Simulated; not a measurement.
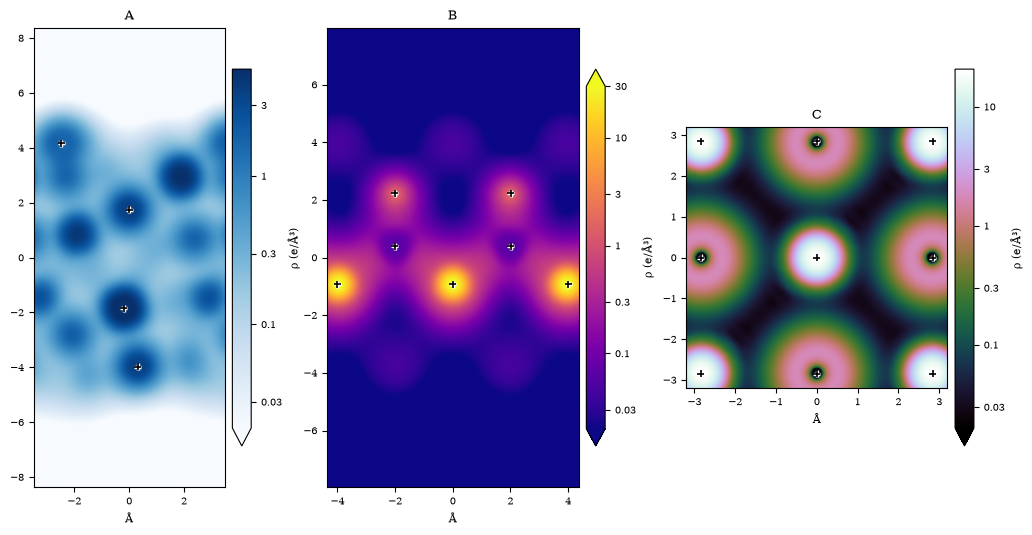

The valence pseudo-density of 3 systems, each on a plane through atoms (crosses mark nuclei in the plane).

Theory: DFT PBEsol, scalar-relativistic, plane waves, PAW.

System 1: Nb$_{8}$CN$_{8}$ (slab), the (100) plane of the calculation cell, a cut from vacuum to vacuum. Relaxed with some atoms or directions held in place (force components of up to 2.0 eV/Å remain).

```yaml
crystal:
  lattice:
    - [2.95828, 0.00000, 0.00000]
    - [-1.47914, 6.07601, 0.00000]
    - [0.00000, 0.00000, 27.32432]
  atoms:
    - { symbol: Nb, position: [0.16204, 0.32408, 0.31108] }
    - { symbol: N, position: [0.79445, 0.58889, 0.31816] }
    - { symbol: Nb, position: [0.42685, 0.85371, 0.32525] }
    - { symbol: N, position: [0.58889, 0.17779, 0.36067] }
    - { symbol: Nb, position: [0.75093, 0.50187, 0.39610] }
    - { symbol: N, position: [0.38334, 0.76668, 0.40318] }
    - { symbol: Nb, position: [0.01575, 0.03150, 0.41027] }
    - { symbol: N, position: [0.17779, 0.35558, 0.44569] }
    - { symbol: Nb, position: [0.34754, 0.68551, 0.48176] }
    - { symbol: N, position: [0.97660, 0.94639, 0.48908] }
    - { symbol: Nb, position: [0.60574, 0.20923, 0.49529] }
    - { symbol: N, position: [0.77599, 0.53554, 0.52782] }
    - { symbol: Nb, position: [0.89778, 0.85488, 0.57257] }
    - { symbol: N, position: [0.57161, 0.13702, 0.57221] }
    - { symbol: Nb, position: [0.19556, 0.40891, 0.57987] }
    - { symbol: N, position: [0.33330, 0.70409, 0.60968] }
    - { symbol: C, position: [0.80429, 0.14375, 0.61653] }
```

System 2: Al$_{3}$As$_{3}$H (slab), the (010) plane of the calculation cell, a cut from vacuum to vacuum. Relaxed with some atoms or directions held in place (force components of up to 0.6 eV/Å remain); spin-polarised.

```
CELL_PARAMETERS angstrom
4.01255 0.00000 0.00000
0.00000 4.01255 0.00000
0.00000 0.00000 26.09325
ATOMIC_POSITIONS crystal
As 0.00000 0.50000 0.32575
Al 0.50000 0.50000 0.38012
As 0.50000 0.00000 0.43449
Al 0.00000 0.00000 0.48505
As 0.00000 0.50000 0.55141
Al 0.50000 0.50000 0.61480
H 0.00000 0.00000 0.55555
```

System 3: NaCl, the (001) plane of the conventional cell. Space group Fm-3m.

```
CELL_PARAMETERS angstrom
5.69419 0.00000 0.00000
0.00000 5.69419 0.00000
0.00000 0.00000 5.69419
ATOMIC_POSITIONS crystal
Na 0.00000 0.00000 0.00000
Na 0.50000 0.50000 0.00000
Na 0.50000 0.00000 0.50000
Na 0.00000 0.50000 0.50000
Cl 0.50000 0.00000 0.00000
Cl 0.00000 0.50000 0.00000
Cl 0.00000 0.00000 0.50000
Cl 0.50000 0.50000 0.50000
```

Match each panel to its system.

Panel A is system 1, Nb$_{8}$CN$_{8}$: the plane holds N, Nb and C. Panel B is system 2, Al$_{3}$As$_{3}$H: the plane holds As, Al and H. Al–H (1.84 Å): ρ is about 0.3 e/Å³ halfway. Panel C is system 3, NaCl: the plane holds Na and Cl. Na–Cl (2.85 Å): ρ is about 0.13 e/Å³ halfway.

Wall times: PBEsol single point (2 atoms), 9.9 s on one thread; PBEsol relaxation (2 runs, 7 to 17 atoms), 5.3 to 16 min each on 2 to 4 threads. They ran on Arm Neoverse V2. Launch command of the longest: `dft run input.yaml --threads 4 --pin off --max-ram 10240MiB --backend cpu --events-out ev --progress --plain --runs-dir out`. This isn't a like-for-like benchmark. The hosts were shared, and the program was a development build.
